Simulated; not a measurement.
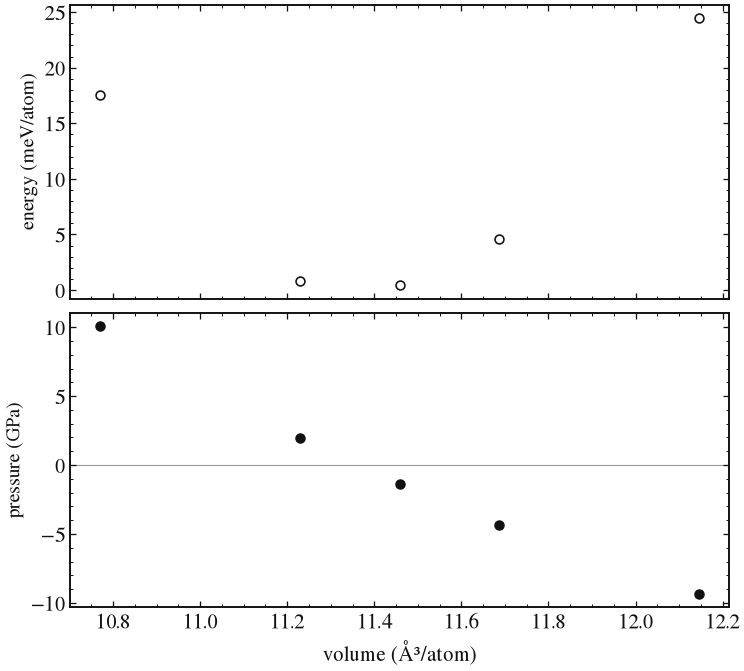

The figure shows the energy and pressure against volume for Cu, space group I4/mmm (No. 139).

The given structure:
```xyz
1
Lattice="-1.4428 1.4428 1.3761 1.4428 -1.4428 1.3761 1.4428 1.4428 -1.3761" Properties=species:S:1:pos:R:3 pbc="T T T"
Cu    0.0000    0.0000    0.0000
```

Calculation: plane-wave DFT, no spin polarisation; energies at scaled volumes of the given cell, shape and fractions fixed, counted from the fit's minimum, third-order Birch-Murnaghan fit. Level: PBEsol.

```json
{"setting": "k mesh", "value": "13×13×13"}
{"setting": "occupations", "value": "Fermi–Dirac"}
{"setting": "smearing width", "value": "0.05 eV"}
{"setting": "potentials", "value": "built-in PAW"}
{"setting": "wave cutoff", "value": "420 eV"}
{"setting": "density cutoff", "value": "1680 eV"}
```

The points at volume 11.00 Å³/atom and 11.92 Å³/atom are left out of the plot. What values does the calculation give there?

```
volume (Å³/atom)  energy (meV/atom)  pressure (GPa)
           11.00               6.28            5.77
           11.92              12.76           -7.00
```

Limits of the calculation: the atomic fractions, and in a volume scan the shape, are frozen while scaling, which makes layered, chain and framework solids too stiff.

Cost: a run of the PBEsol equation of state behind this needed 34 s (wall time) on one thread of Intel Xeon at 2.3 GHz. The host was shared with other jobs. The program was a development build.
